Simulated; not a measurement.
The calculation's input:

```
crystal:
  lattice:
    - [1.9077740733, 1.9077740733, -4.2769968076]
    - [1.9077740733, 1.9077740733, 4.2769968076]
    - [3.8155481467, -3.8155481467, 0.0]
  atoms:
    - { symbol: Ti, position: [0.0, 0.0, 0.0] }
    - { symbol: Ti, position: [0.5, 0.5, 0.5] }
    - { symbol: Al, position: [0.5, 0.5, 0.0] }
    - { symbol: Al, position: [0.0, 0.0, 0.5] }
    - { symbol: Al, position: [0.0, 0.5, 0.75] }
    - { symbol: Al, position: [0.5, 0.0, 0.25] }
    - { symbol: Al, position: [0.0, 0.5, 0.25] }
    - { symbol: Al, position: [0.5, 0.0, 0.75] }
basis:
  ecutwfc: 420
kpoints:
  mp_grid: { grid: [8, 8, 8] }
hamiltonian:
  xc: pbesol
scf:
  occupations: { method: gaussian, width: 0.1 }
output:
  forces: true
  stress: true
  eigenvalues: true
  write_density: true
  write_potential: true
  elf: true
  volumetric_format: npy
relax:
  adjacent_minimum: "off"
  f_tol: 0.015
  max_steps: 60
  cell: { stress_tol: 0.15 }
```

Command:

```sh
dft run input.yaml --threads 1 --pin off --max-ram 2560MiB --backend cpu --events-out ev --progress --plain --runs-dir out
```

Space group I4/mmm; a cell that goes back to a database of computed crystals (as listed there, or changed since), not necessarily the ambient phase; computed without spin polarisation.

Theory: DFT PBEsol, scalar-relativistic, plane waves, PAW.

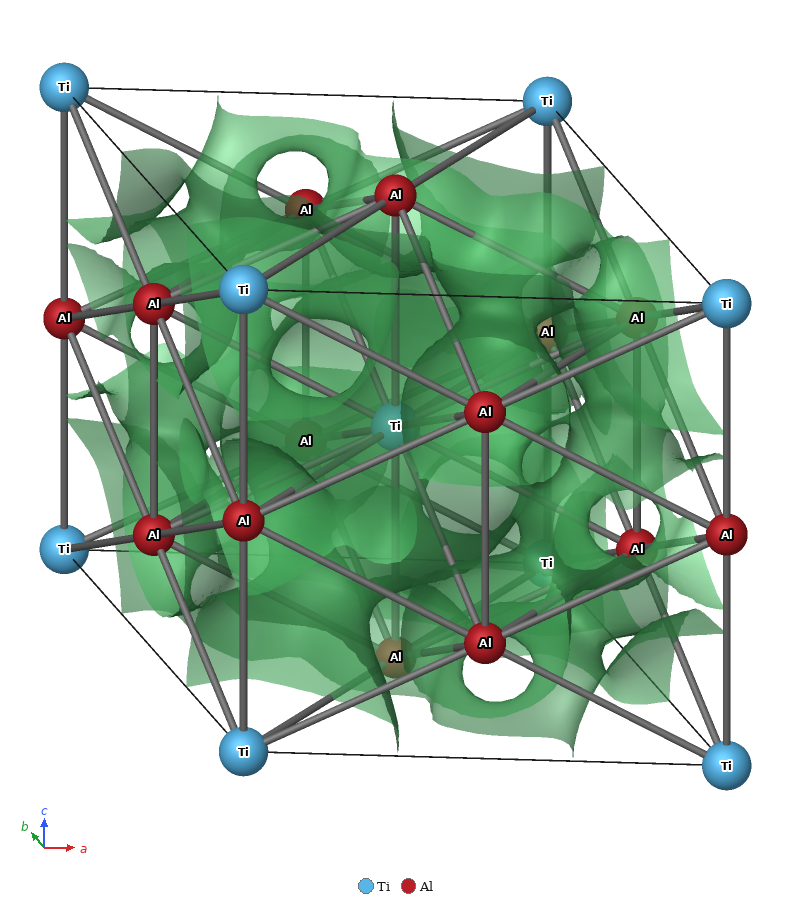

TiAl3. Isosurface of the electron localisation function at 0.55 (green), seen at an oblique angle. Only the valence region is drawn (cores and ρ < 0.01 e/Å³ removed). Sticks mark near contacts.

Core electrons are frozen (PAW), and the valence fields are smoothed inside the atomic spheres.

Q: Identify the bonds, lone pairs and shells in this picture.

A: The ELF exceeds this value in one network that runs through the whole crystal, counted in one cell of 8 atoms. Any copies at cell faces, edges or corners count once. Profiles from the grid: Ti–Al (2.70 Å): the ELF is about 0.35 at the midpoint. Al–Al (2.70 Å): the ELF peaks at about 0.70 between the atoms.

The PBEsol cell relaxation behind this (8 atoms in its input) took 50 s of wall time on one thread of Intel Xeon 6975P-C (Granite Rapids), with a peak memory of 0.65 GiB. The host was shared, and the program was a development build.
